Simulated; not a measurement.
Consider InAs.

Input

```
crystal:
  lattice:
    - [0.0, 2.8756227841, 2.8756227841]
    - [2.8756227841, 0.0, 2.8756227841]
    - [2.8756227841, 2.8756227841, 0.0]
  atoms:
    - { symbol: In, position: [0.5, 0.5, 0.5] }
    - { symbol: As, position: [0.0, 0.0, 0.0] }
basis:
  ecutwfc: 420
kpoints:
  mp_grid: { grid: [16, 16, 16] }
  band_path:
    path:
      - [[0.0, 0.0, 0.0], [0.5, 0.0, 0.5], [0.625, 0.25, 0.625]]
      - [[0.375, 0.375, 0.75], [0.0, 0.0, 0.0], [0.5, 0.5, 0.5], [0.5, 0.25, 0.75], [0.5, 0.0, 0.5]]
    npoints: 14
hamiltonian:
  xc: pbe
scf:
  occupations: { method: gaussian, width: 0.1 }
  n_extra_bands: 6
output:
  forces: true
  stress: true
  eigenvalues: true
  populations: true
  dos: { projected: true, de: 0.02, nscf_kmesh: { grid: [20, 20, 20] } }
  bader: true
  write_density: true
  write_potential: true
  elf: true
  volumetric_format: npy
```

Run with:

```sh
dft run input.yaml --threads 1 --pin off --max-ram 2560MiB --backend cpu --events-out ev --progress --plain --runs-dir out
```

Below, planes, directions and counts refer to the conventional cell (a = 5.75 Å, b = 5.75 Å, c = 5.75 Å, α = 90.00°, β = 90.00°, γ = 90.00°).

Space group Fm-3m; a structure taken from a database or generated by program, which may or may not match a known phase.

Method: DFT PBE, scalar-relativistic, plane waves, PAW.

What will maps of the valence pseudo-density and electron localisation function show?

In–As (2.88 Å): ρ at the midpoint is about 0.26 e/Å³; the ELF is about 0.45 at the midpoint and 0.20 at its lowest between the atoms.
Bader's partition of the density gives In +0.70 and As −0.70 e.

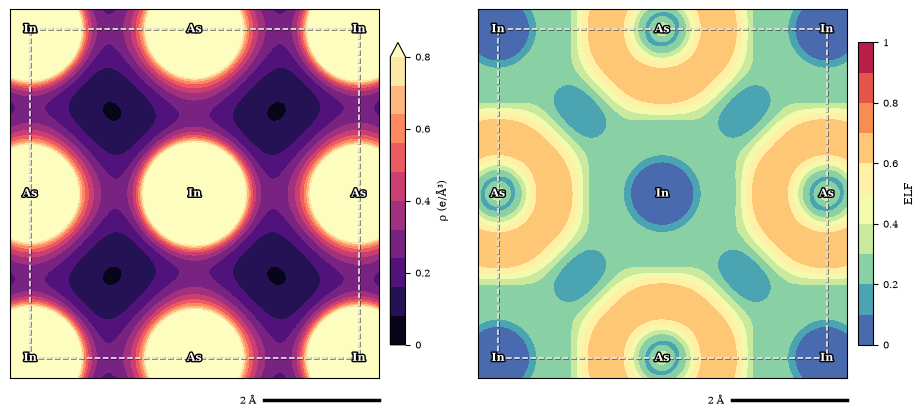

Computed valence pseudo-density and electron localisation function on the (010) plane of the conventional cell, in this order. 

Time and hardware: the PBE single point behind this (2 atoms in its input) took 25 s on one thread of Arm Neoverse V2, with a peak memory of 0.42 GiB. The host was shared, and the program was a development build.
